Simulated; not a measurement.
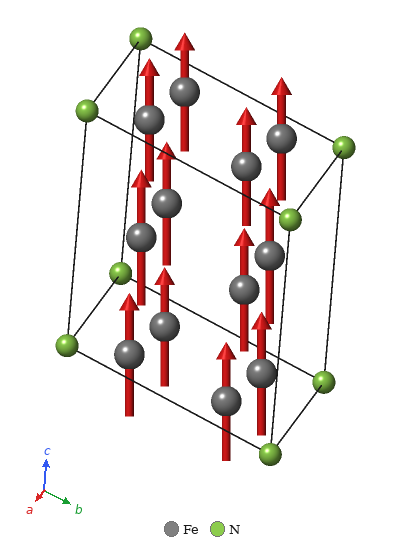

Spheres-only drawing of the structure, looking slightly off an axis. Thin lines show the simulation cell, with boundary atoms drawn in all their periodic places. Arrows are the site magnetic moments above 0.25 μB (those induced on non-metal atoms are left out); longer means larger, and red and blue are up and down (without spin-orbit coupling the axis itself is arbitrary).

This is the state reached for Fe₈N. Theory: DFT PBE, scalar-relativistic, plane waves, PAW. Numerical settings: a cutoff energy of 420 eV, Brillouin-zone sampling on a 10×10×10 mesh, Gaussian smearing of 0.1 eV, collinear spins.

### How are the moments ordered?

Ferromagnetic (within this cell). Site moments: 8 Fe +2.0 to +2.8 μB. The net spin moment of the whole cell is 19.1 μB, including what lies between the atoms and on sites without an arrow.

Origin of the cell: a structure listed in the Materials Project. It is drawn as it came out of a relaxation with DFT PBE, scalar-relativistic, plane waves, PAW.

Run time: the PBE cell relaxation behind this (9 atoms in its input) took 22 min of wall time on one thread of Arm Neoverse V1, with a peak memory of 1.4 GiB. The host was shared with other jobs. The program was a development build.
